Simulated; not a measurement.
System: Hf₂Cu.

Space group I4/mmm; not relaxed (largest force 0.7 eV/Å); the calculation finds a residual pressure of about 2 GPa at this fixed cell.

The calculation's input:

```
crystal:
  lattice:
    - [0.0, -3.1695, 0.0]
    - [3.1695, 0.0, 0.0]
    - [-1.58475, 1.58475, 5.56665]
  atoms:
    - { symbol: Hf, position: [0.34, 0.34, 0.68] }
    - { symbol: Hf, position: [0.66, 0.66, 0.32] }
    - { symbol: Cu, position: [0.0, 0.0, 0.0] }
basis:
  ecutwfc: 420
  fft_grid_basis: typed
kpoints:
  mp_grid: { grid: [12, 12, 12] }
hamiltonian:
  xc: pbe
  pseudopotentials: { kind: paw }
scf:
  occupations: { method: gaussian, width: 0.05 }
output:
  forces: true
  stress: true
  eigenvalues: true
  bader: true
  write_density: true
  volumetric_format: npy
  elf: true
```

Run with:

```sh
dft run input.yaml --threads 1 --pin off --max-ram 2560MiB --backend cpu --events-out ev --progress --plain --runs-dir out
```

The picture shows the conventional cell (a = 3.17 Å, b = 3.17 Å, c = 11.13 Å, α = 90.00°, β = 90.00°, γ = 90.00°).

Method: DFT PBE, scalar-relativistic, plane waves, PAW.

Q: How does the converged density differ from a superposition of free atoms?

A: Cu–Hf (2.86 Å): Δρ is +0.014 e/Å³ at the midpoint.
Hf–Hf (3.01 Å): Δρ is +0.012 e/Å³ at the midpoint.
Cu–Cu (3.17 Å): Δρ is +0.04 e/Å³ at the midpoint.
Over the whole cell, outside the masked cores, the largest gain, 0.09 e/Å³, lies 1.8 Å from a hafnium nucleus, and the largest loss lies at the edge of the masked core of Hf.
In all about 0.26 e an atom is rearranged against the free atoms.

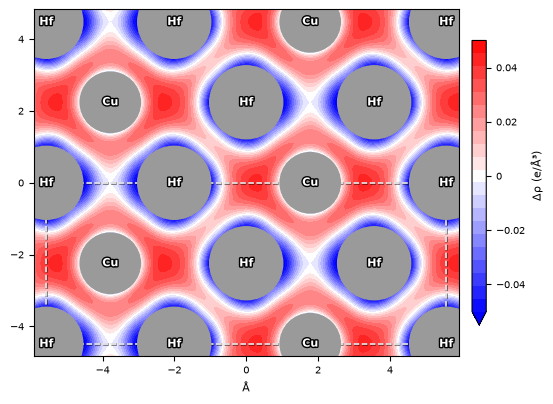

Computed deformation density: a map on the (11̄0) plane of the conventional cell, with grey discs over the atomic cores.

Cores are masked to 1.0 Å (Hf) and 0.9 Å (Cu).

The plotted fields are those of the smooth pseudo-waves, so they aren't physical inside the PAW spheres.

Run time: the run behind this (3 atoms in its input) took 82 s of wall time on one thread of Arm Neoverse N1, with a peak memory of 0.53 GiB. The host was shared with other jobs. The program was a development build.
